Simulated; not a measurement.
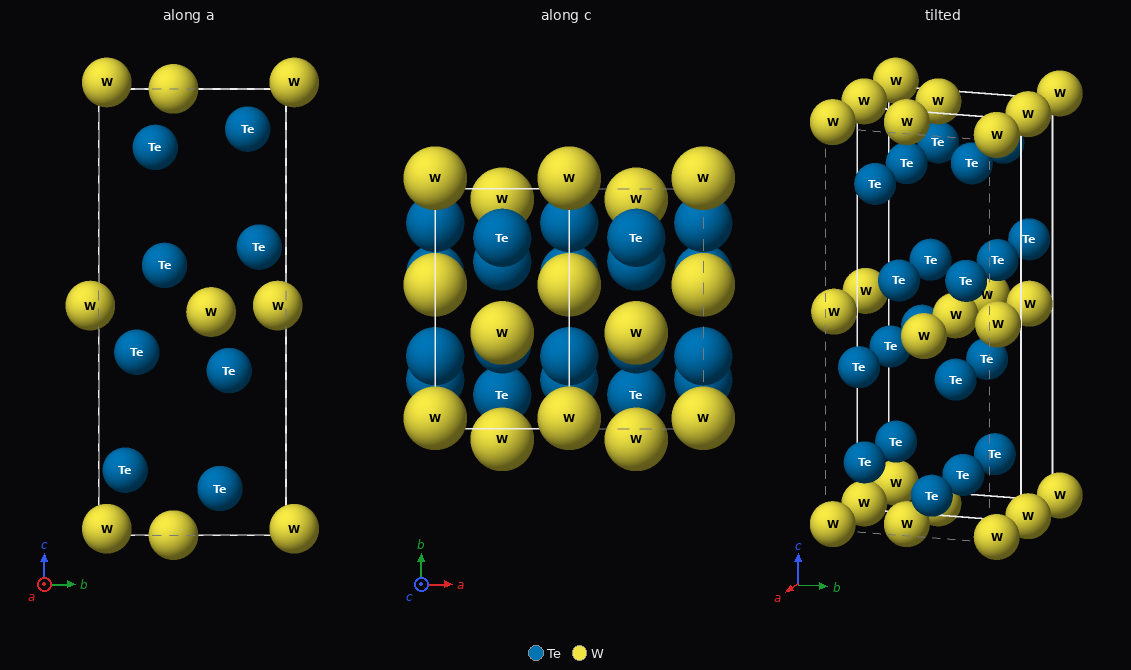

Crystal structure, spheres-only style, seen along the a axis, along the c axis and slightly off an axis. The structure is repeated 2×1×1 times; solid lines mark one conventional unit cell. Cell: a = 3.519 Å, b = 6.302 Å, c = 15.006 Å, α = 90.00°, β = 90.00°, γ = 90.00°.

Describe the crystal.

It has the composition Te₂W. It is primitive orthorhombic, space group Pmn2_1 (No. 31). The cell comprises 4 formula units: 8 Te, 4 W. The coordination shell of Te holds three W in a trigonal pyramidal arrangement at about 2.7 to 2.8 Å. Each W has six Te and two W (about 2.7 to 2.8 Å to Te, 2.9 Å to W). Some metal-metal contacts may not be counted.

Its origin is a structure listed in the Materials Project. Earlier steps of the study may have refined or changed the cell and positions. A calculation with the program used it as input.

Cost: the run behind this (12 atoms in its input) took 42 s of wall time on one thread of AMD EPYC 9R45 (Zen 5), with a peak memory of 1.1 GiB. The host was shared, so the time is rough. The program was a development build.
